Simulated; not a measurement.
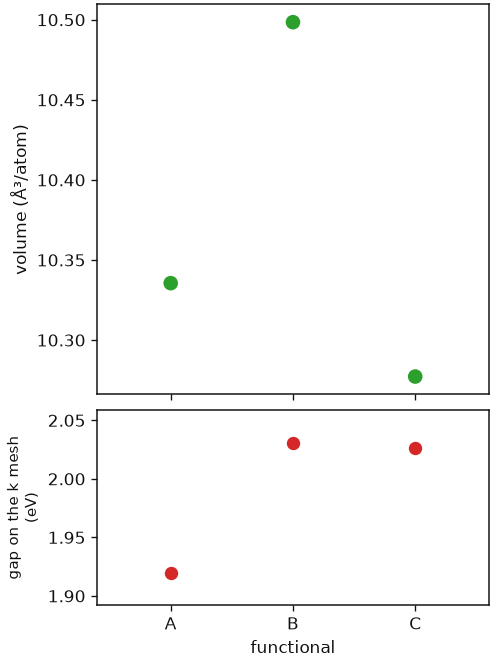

The picture above shows the volume by functional, with the gap on the k mesh below, for SiC, space group P6_3mc (No. 186). The labels are replaced by letters. In alphabetical order the cases are: PBE; PBE+D3(BJ); PBEsol.

The cell holds 12 atoms.

How it was computed, with an electronic-structure code: volume and cell lengths of one structure relaxed by several density functionals; plane waves with PAW datasets, Γ-centred k mesh. All runs: no spin polarisation.

```tsv
setting	value
occupations	Gaussian
smearing width	0.02 eV
```

The space group named is that of the starting cell.

Q: Which letter stands for which functional?

A: A: PBEsol (10.3 Å³/atom); B: PBE (10.5 Å³/atom); C: PBE+D3(BJ) (10.3 Å³/atom).

Time and hardware: 3 of the runs behind this (inputs of 12 atoms) took 31 to 61 s of wall time each, on 2 threads of Intel Xeon Platinum 8488C (Sapphire Rapids). The hosts were shared, and the program was a development build.
